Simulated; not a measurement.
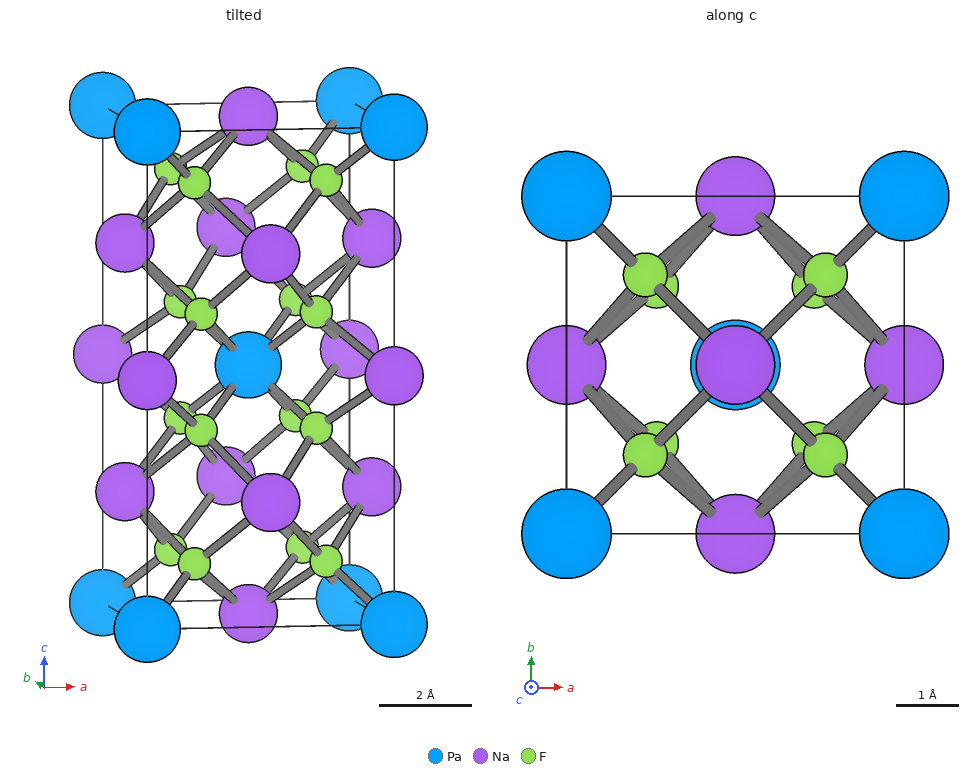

The figure gives a ball-and-stick picture of the atoms, viewed slightly off an axis and along the c axis. The edges of the conventional unit cell are marked. Cell: a = 5.50 Å, b = 5.50 Å, c = 10.96 Å, α = 90.00°, β = 90.00°, γ = 90.00°.

The model is a measured structure from the Crystallography Open Database, scaled to 103.1 % of the listed volume; its atoms and cell weren't optimised. The program was used for an electronic-structure calculation on it.

Question: Notes on the structure:

Answer: The formula is Na3PaF8. Space group I4/mmm (No. 139), lattice body-centred tetragonal. The cell has 24 atoms, namely 6 Na, 2 Pa, 16 F. Each Pa atom is coordinated by eight F in a cubic arrangement at about 2.2 Å. The Na atoms are each bonded to eight F in a distorted cubic arrangement at about 2.4 Å. About every F there are three Na and one Pa in a distorted tetrahedral arrangement (about 2.4 Å to Na, 2.2 Å to Pa). With all bonds counted the structure is a three-dimensional framework. Leaving out the bonds to Na, what remains is separate PaF8 groups.

Setup: unnamed code, DFT, PAW plane waves, PBE; cutoff 420 eV, k-points about 0.26 Å⁻¹ apart, Fermi-Dirac smearing of 0.1 eV, no spin polarisation.

Question: What is the electronic character?

Answer: An insulator at this level, with a gap of 4.27 eV on the k-mesh.

Question: What does a Bader analysis give?

Answer: Na +0.91 e; Pa +3.16 e; F -0.74 e.

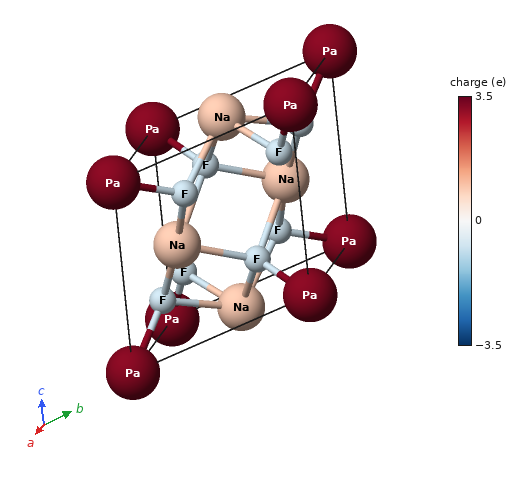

The atoms coloured by those charges. The run's cell of 12 atoms is drawn, so axes and origin can differ from the first picture.

Question: Are forces and stress small enough to call this relaxed?

Answer: No. The largest force is 0.03 eV/Å. The pressure is 0.8 GPa, so the cell would expand.

Cost: the run behind this (12 atoms in its input) took 50 s (wall time) on one thread (processor not recorded). The program was a development build.
